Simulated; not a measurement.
TaS₂

Input

```
crystal:
  lattice:
    - [3.3385202152, 0.0, 0.0]
    - [-1.6692601076, 2.8912433174, 0.0]
    - [0.0, 0.0, 12.55107349]
  atoms:
    - { symbol: Ta, position: [0.0, 0.0, 0.75] }
    - { symbol: Ta, position: [0.0, 0.0, 0.25] }
    - { symbol: S, position: [0.3333333333, 0.6666666667, 0.37346722] }
    - { symbol: S, position: [0.6666666667, 0.3333333333, 0.87346722] }
    - { symbol: S, position: [0.6666666667, 0.3333333333, 0.62653278] }
    - { symbol: S, position: [0.3333333333, 0.6666666667, 0.12653278] }
hamiltonian:
  xc: pbe
  pseudopotentials: { kind: paw }
kpoints:
  mp_grid: { grid: [9, 9, 3] }
scf:
  occupations: { method: gaussian, width: 0.013 }
output:
  forces: true
  stress: true
  eigenvalues: true
  write_density: true
  write_potential: true
  elf: true
  volumetric_format: npy
```

Launched as:

```sh
dft run input.yaml --threads 2 --pin off --max-ram 5632MiB --backend cpu --events-out ev --progress --plain --runs-dir out
```

Below, planes, directions and counts refer to the conventional cell (a = 3.34 Å, b = 3.34 Å, c = 12.55 Å, α = 90.00°, β = 90.00°, γ = 120.00°).

Space group P6₃/mmc; a structure from a database of computed crystals, not necessarily the ambient phase.

All numbers below come from an electronic-structure code Kohn-Sham DFT of a periodic cell, PBE, built-in PAW.

> Predict the valence pseudo-density and electron localisation function between the atoms.

Ta–S (2.47 Å): ρ is about 0.54 e/Å³ halfway; the ELF peaks at about 0.85 in the valence shell of S, 0.8 Å from its nucleus, and is about 0.45 at the midpoint.

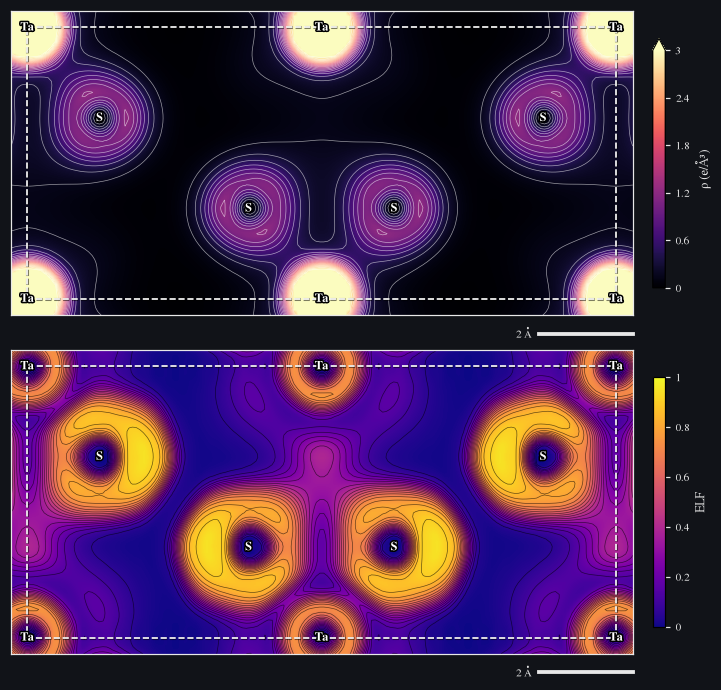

Computed valence pseudo-density and electron localisation function on the (110) plane of the conventional cell, in this order. 

The density is the valence pseudo-density of a PAW calculation; it isn't the true density close to the nuclei.

Run time: the PBE single point behind this (6 atoms in its input) took 8.9 s on 2 threads of Intel Xeon at 2.5 GHz (Skylake/Cascade Lake), with a peak memory of 0.44 GiB. The host was shared, and the program was a development build.
